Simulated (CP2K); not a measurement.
**ZnSe: 6 runs along one coordinate**

System: ZnSe (F-43m, 2 atoms in the cell).
Method: Kohn-Sham DFT of a periodic cell, LDA, GTH-PADE with UZH-TZVP basis, no spin polarisation (CP2K 2026.2).

The 6 runs differ only in the geometry, by an even scaling of the cell at fixed fractional positions. The structure derives from an entry of the Crystallography Open Database.

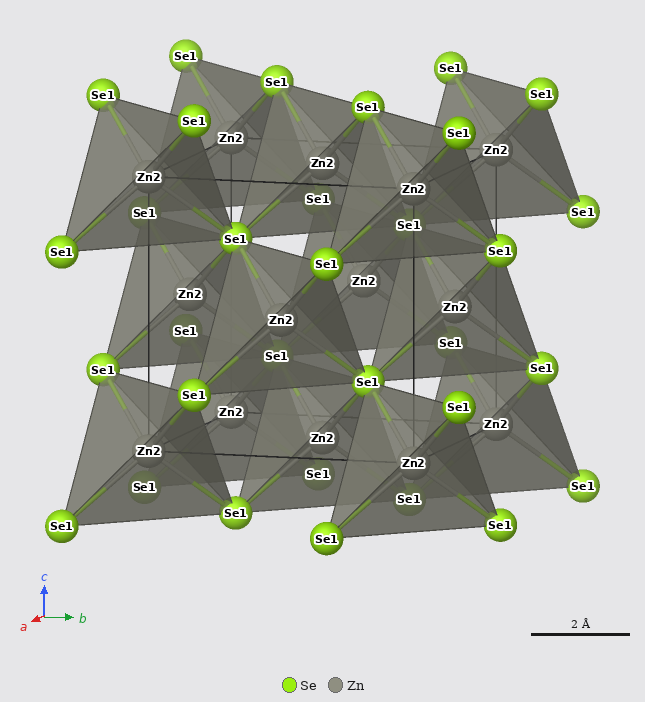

Figure 1. The structure of run 4 (polyhedral view of the cell 4 times as large as that of the calculation, set on its symmetry axes, seen slightly off an axis; polyhedra are completed across the faces of the cell; atoms are numbered from 1 in the order of the input).

## Input of run 4
```
&GLOBAL
  PROJECT znse_eos
  RUN_TYPE ENERGY_FORCE
  PRINT_LEVEL LOW
&END GLOBAL
&FORCE_EVAL
  METHOD QS
  STRESS_TENSOR ANALYTICAL
  &DFT
    BASIS_SET_FILE_NAME BASIS_MOLOPT_UZH
    POTENTIAL_FILE_NAME GTH_POTENTIALS
    WFN_RESTART_FILE_NAME previous-RESTART.kp
    &MGRID
      CUTOFF 450
      REL_CUTOFF 60
      NGRIDS 4
    &END MGRID
    &QS
      METHOD GPW
      EPS_DEFAULT 1.0E-9
    &END QS
    &KPOINTS
      SCHEME MONKHORST-PACK 8 8 8
      GAMMA_CENTERED T
      SYMMETRY T
      SYMMETRY_BACKEND SPGLIB
    &END KPOINTS
    &SCF
      SCF_GUESS RESTART
      EPS_SCF 1.0E-6
      MAX_SCF 100
      ADDED_MOS 10
      CHOLESKY OFF
      EPS_EIGVAL 1.0E-7
      &DIAGONALIZATION ON
        ALGORITHM STANDARD
      &END DIAGONALIZATION
      &MIXING ON
        METHOD BROYDEN_MIXING
        ALPHA 0.4
        BETA 1.5
        NBUFFER 8
      &END MIXING
      &SMEAR ON
        METHOD FERMI_DIRAC
        ELECTRONIC_TEMPERATURE 580.23
      &END SMEAR
    &END SCF
    &XC
      &XC_FUNCTIONAL
        &LDA_X
        &END LDA_X
        &LDA_C_PW
        &END LDA_C_PW
      &END XC_FUNCTIONAL
    &END XC
    &PRINT
      &KPOINTS ON
      &END KPOINTS
      &MULLIKEN ON
      &END MULLIKEN
      &MO ON
        ENERGIES T
        OCCUPATION_NUMBERS T
        &EACH
          QS_SCF 0
        &END EACH
        ADD_LAST NUMERIC
      &END MO
    &END PRINT
  &END DFT
  &SUBSYS
    &CELL
      A 4.0341395533 0.0000000000 0.0000000000
      B 2.0170697766 3.4936673355 0.0000000000
      C 2.0170697766 1.1645557785 3.2938611522
      PERIODIC XYZ
    &END CELL
    &COORD
      Se  6.0512093299 3.4936673355 2.4703958641
      Zn  0.0000000000 0.0000000000 0.0000000000
    &END COORD
    &KIND Se
      BASIS_SET TZVP-MOLOPT-PBE-GTH-q6
      POTENTIAL GTH-PADE-q6
    &END KIND
    &KIND Zn
      BASIS_SET TZVP-MOLOPT-PBE-GTH-q12
      POTENTIAL GTH-PADE-q12
    &END KIND
    &PRINT
      &ATOMIC_COORDINATES ON
      &END ATOMIC_COORDINATES
      &CELL ON
      &END CELL
      &SYMMETRY ON
      &END SYMMETRY
    &END PRINT
  &END SUBSYS
  &PRINT
    &FORCES ON
    &END FORCES
    &STRESS_TENSOR ON
    &END STRESS_TENSOR
  &END PRINT
&END FORCE_EVAL
```

Command:
```bash
OMP_NUM_THREADS=1 cp2k.psmp -i znse_eos.inp -o znse_eos.out
```

Run 5 differs from it as follows:
```diff
-      A 4.0341395533 0.0000000000 0.0000000000
-      B 2.0170697766 3.4936673355 0.0000000000
-      C 2.0170697766 1.1645557785 3.2938611522
+      A 4.0603359987 0.0000000000 0.0000000000
+      B 2.0301679993 3.5163541227 0.0000000000
+      C 2.0301679993 1.1721180409 3.3152504604
-      Se  6.0512093299 3.4936673355 2.4703958641
+      Se  6.0905039980 3.5163541227 2.4864378453
```

## Results, with one run withheld

| run | volume per atom (Å³) | free energy per atom, from the lowest run given (meV) | pressure (GPa) | gap on the mesh (eV) |
| --- | --- | --- | --- | --- |
| 1 | 21.391 | 0.72 | 1.05 | 1.25 |
| 2 | 21.846 | 0.00 | −0.52 | 1.16 |
| 3 | 22.301 | 3.49 | −1.91 | 1.08 |
| 4 | 23.212 | 21.28 | −4.26 | 0.92 |
| 5 | 23.667 | ? | ? | ? |
| 6 | 24.122 | 50.96 | −6.12 | 0.77 |

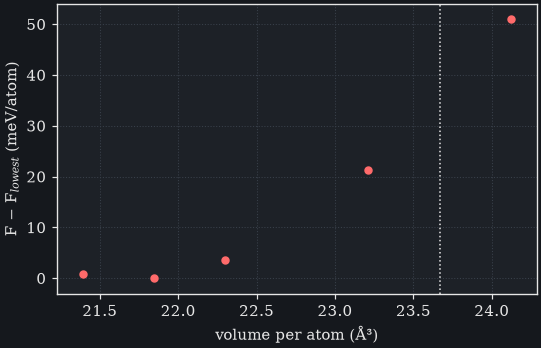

Figure 2. Free energy per atom of the runs given; the dotted line marks run 5.

Fit the runs given and predict run 5.

A cubic polynomial in V^(−2/3) (the Birch–Murnaghan form), fitted to the 5 runs given, misses them by under 0.01 meV per atom. With x = V^(−2/3) − 0.12533 Å⁻², it reads F = 6.8091 − 4334.4 x + 6.609e+05 x² + 1.4104e+06 x³ (meV per atom). At run 5 it gives 34.80 meV per atom, and the run itself gives 34.80. The slope of the fit gives a pressure −dF/dV of −5.24 GPa there, and the run prints −5.24 GPa. The fit has its minimum at 21.690 Å³ per atom, where V d²F/dV² gives 73.2 GPa: the bulk modulus at this level, since symmetry fixes the shape and the positions. The gap on the mesh goes, without turning, from 1.25 eV in run 1 to 0.77 eV in run 6; run 5 has 0.84 eV. These are gaps of this functional on this mesh, which can miss the band edges; they aren't the measured gap.

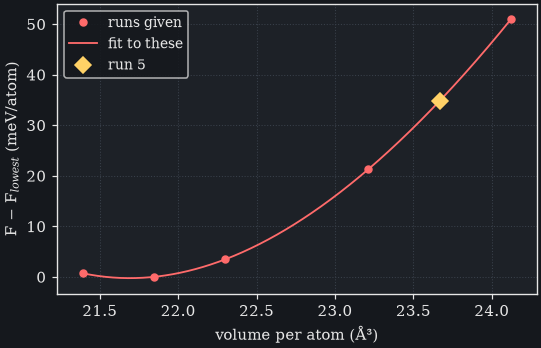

Figure 3. The fit and the withheld run.

## Some lines of the output (run 5)
```
[...]
 CELL_REF| Volume [angstrom^3]:                                        47.333751
                        Smear method:                                FERMI_DIRAC
  Step     Update method      Time    Convergence         Total energy    Change
  Fermi energy:                                                 0.10365106014757
  Total energy:                                               -70.00860513297448
  Total energy (extrapolated to T->0):                        -70.00860510083923
 MO| E(Fermi):            0.103651 a.u.          2.820489 eV
 MO| Band gap:            0.187820 a.u.          5.110843 eV
 MO| Band gap:            0.182954 a.u.          4.978429 eV
 MO| Band gap:            0.189188 a.u.          5.148054 eV
 MO| Band gap:            0.190221 a.u.          5.176185 eV
 MO| Band gap:            0.215816 a.u.          5.872646 eV
 MO| Band gap:            0.227599 a.u.          6.193286 eV
 MO| Band gap:            0.225222 a.u.          6.128602 eV
```

Run times: 6 timed runs behind this (LDA single point; inputs of 2 atoms) took 34 to 38 s of wall time each (median 37 s), on one thread of Arm Neoverse V1. The hosts were shared with other jobs, which can slow a run.
